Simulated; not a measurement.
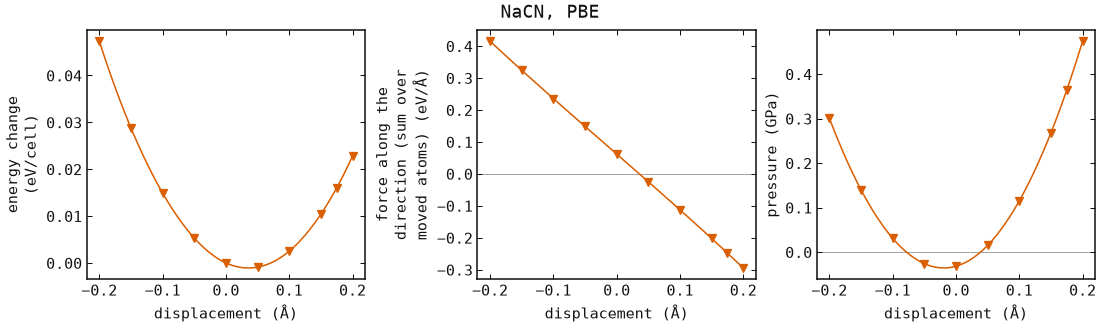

The plot gives the computed energy change, force along the direction (sum over moved atoms) and pressure against displacement for NaCN, space group Imm2 (No. 44).

Cell as given: a = 4.135 Å, b = 4.135 Å, c = 4.135 Å, α = 127.07°, β = 94.56°, γ = 108.53°; 3 atoms.

Computed with an electronic-structure code: all atoms of one element of a crystal moved along a line, all else fixed, by plane-wave density functional theory with PAW datasets, free energies less that of the undisturbed cell, pressure positive in compression; scalar-relativistic. Level: PBE, no spin polarisation.

- wave cutoff: 420 eV
- k mesh: 8×8×8
- occupations: Gaussian
- smearing width: 0.05 eV
- k shift: (0, 0, 0) (mesh steps)
- start: as given
- moved element: Na
- direction: (0, 0, 1) (Cartesian unit vector)

Give the values behind the plot as a table.

```
displacement (Å)  energy change (eV/cell)  force along the direction (sum over moved atoms) (eV/Å)  pressure (GPa)
          -0.200                   0.0473                                                   0.4151           0.301
          -0.150                   0.0288                                                   0.3243           0.140
          -0.100                   0.0149                                                   0.2357           0.031
          -0.050                   0.0053                                                   0.1485          -0.026
           0.000                   0.0000                                                   0.0620          -0.032
           0.050                  -0.0009                                                  -0.0247           0.015
           0.100                   0.0025                                                  -0.1126           0.115
           0.150                   0.0104                                                  -0.2023           0.268
           0.175                   0.0160                                                  -0.2481           0.364
           0.200                   0.0228                                                  -0.2947           0.474
```

Caveats: reference crystal is not relaxed.

Timing: 10 of the runs behind this (PBE single point; inputs of 3 atoms) took 1.4 s of wall time each, on one thread (processor not recorded). The program was a development build.
